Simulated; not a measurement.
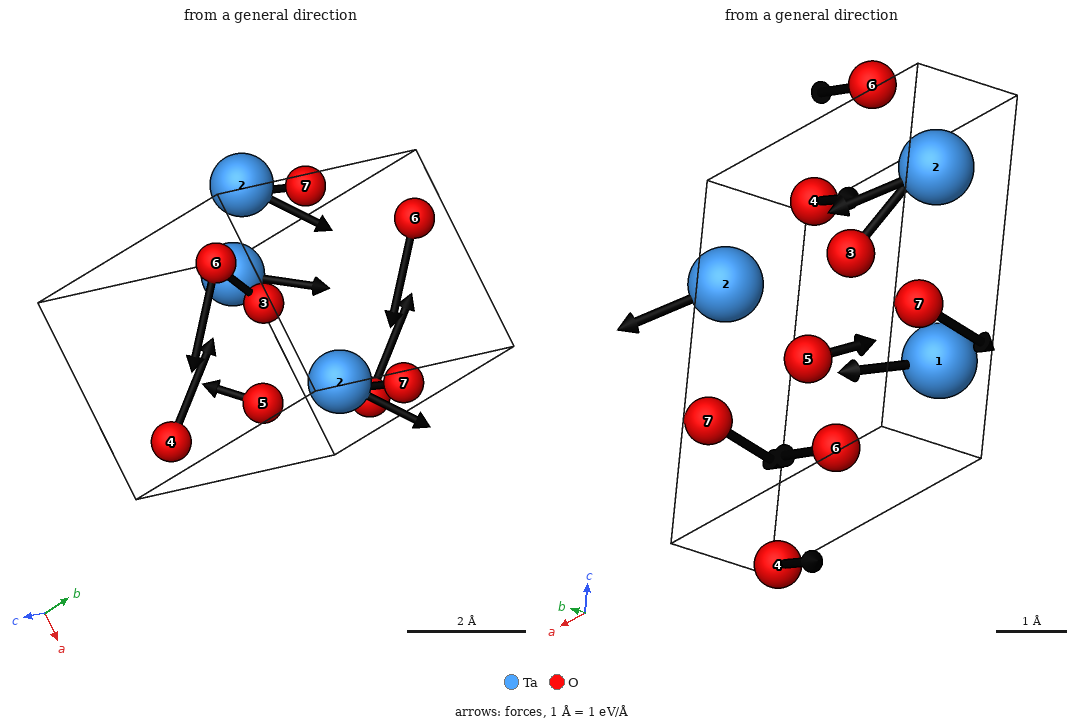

View from two general directions, drawn as a spheres-only model. The cell (the run's own, in a reduced setting) is drawn as a box. The arrows are the computed forces on the atoms.

System: Ta2O5. Method used: DFT r2SCAN, scalar-relativistic, plane waves, PAW. It ran with a 500 eV plane-wave basis, k-points about 0.29 Å⁻¹ apart, Gaussian smearing of 0.05 eV, no spin polarisation.

Q: Would an optimiser stop at this geometry?

A: No. The atoms still feel forces of up to about 1.6 eV/Å, far above a usual threshold of 0.01 to 0.03 eV/Å.

Q: Which atom is pushed hardest?

A: O4 and O6, about 1.6 eV/Å.

Q: What is the average force on each element?

A: Mean magnitudes: about Ta 1.2 eV/Å, O 1.3 eV/Å.

The model was built from a structure listed in the Materials Project. The cell was then strained or its atoms displaced on purpose. It was run through an electronic-structure code as a DFT input.

Run time: the r2SCAN single point behind this (7 atoms in its input) took 8.6 s (wall time) on 2 threads of Intel Xeon 6975P-C (Granite Rapids), with a peak memory of 0.58 GiB. The host was shared, and the program was a development build.
